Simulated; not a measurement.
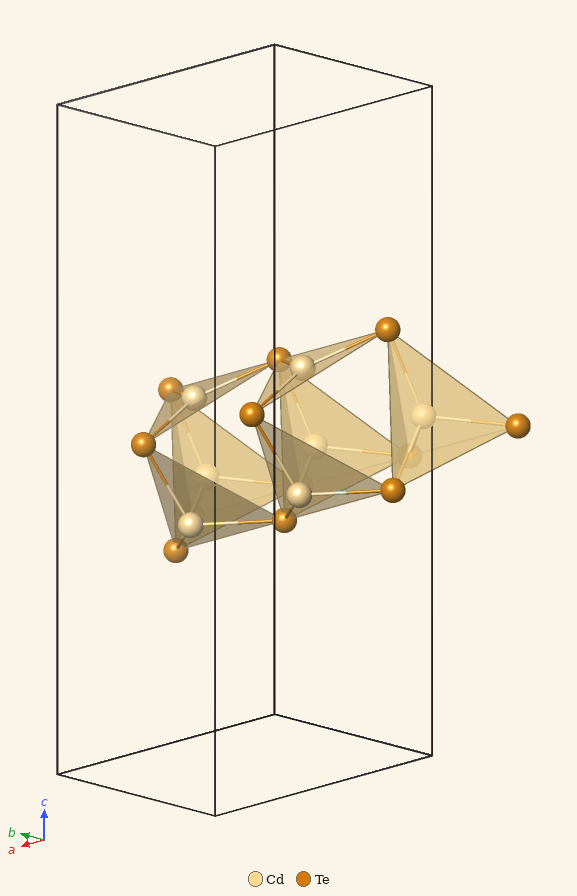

The figure gives a polyhedral picture of the atoms, viewed from a general direction. Lines trace the edges of the simulation cell. Some neighbours outside the box are added.

- The structure is one of CdTe.
- Cell content: 6 Cd, 6 Te, that is 6 formula units.
- Cd takes three kinds of site: two a cell with three Te in a trigonal pyramidal arrangement; two a cell with four Te in a distorted tetrahedral arrangement; two a cell with three Te in a distorted trigonal planar arrangement. Te takes three kinds of site: two a cell with three Cd in a trigonal pyramidal arrangement; two a cell with four Cd in a distorted tetrahedral arrangement; two a cell with three Cd in a trigonal pyramidal arrangement.
- The contacts within bonding distance build CdTe layers parallel to (001).

Provenance: a structure based on an entry of the Crystallography Open Database, from which, or from its relaxed cell, a slab was cut. The atoms were relaxed in a fixed cell with DFT PBE+D3(BJ), scalar-relativistic, plane waves, PAW, but for four held in place.

A run of the PBE+D3(BJ) relaxation behind this (12 atoms in its input) took 3 min of wall time on 4 threads of Arm Neoverse V1, with a peak memory of 2.5 GiB. Command: `dft run input.yaml --threads 4 --pin off --max-ram 10240MiB --backend cpu --events-out ev --progress --plain --runs-dir out`. The host was shared, and the program was a development build.
